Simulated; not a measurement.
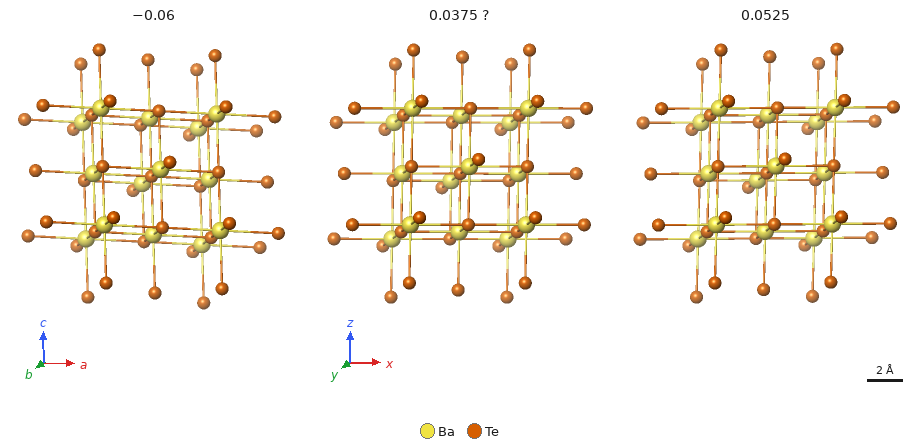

A scan of solid BaTe (Fm-3m): the cell is strained in shear in the xz plane, with the atoms kept at their fractional coordinates. x, y and z are the Cartesian axes of the input. The picture is a ball-and-stick view of the conventional cell (4 times the calculation's cell), seen along the b axis, with a slight tilt. Lengths and directions refer to the drawn axes.

The calculation used DFT r2SCAN, scalar-relativistic, plane waves, PAW. Settings: plane-wave cutoff 500 eV; k-point mesh 8 × 8 × 8; occupations gaussian; smearing width 0.05 eV; no spin polarisation. Energies (free energies at the smearing named) are counted from the cell as listed in its source, which wasn't relaxed.

| engineering shear strain | ΔE (meV/atom) |
| --- | --- |
| −0.0600 | 5.60 |
| −0.0300 | 1.39 |
| 0.0000 | 0.00 |
| 0.0075 | 0.09 |
| 0.0150 | 0.35 |
| 0.0225 | 0.78 |
| 0.0375 | ? |
| 0.0450 | 3.14 |
| 0.0525 | 4.29 |

Fill in the missing row.

Answer. A straight line between the two neighbours gives 2.35 meV/atom. A cubic through the four nearest rows (0.0150, 0.0225, 0.0450, 0.0525) gives, with Lagrange weights, (−0.2000)(0.35) + (0.5000)(0.78) + (1.0000)(3.14) + (−0.3000)(4.29) = 2.17 meV/atom. The calculation gives 2.18 meV/atom, so the cubic is 0.01 meV/atom too low and the straight line 0.17 meV/atom too high, as the curve bends upwards here.

The whole profile:

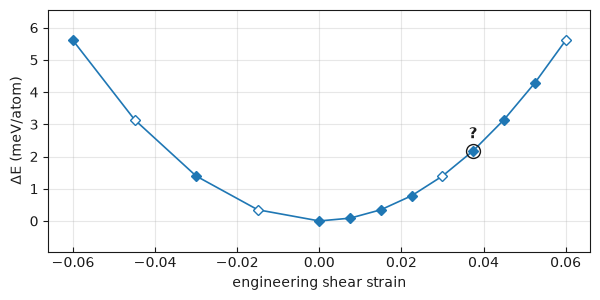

Cost: 8 of the runs behind this (r2SCAN single point; inputs of 2 atoms) took 1.9 to 5.7 s of wall time each (median 5.4 s), on one thread (processor not recorded). The program was a development build.
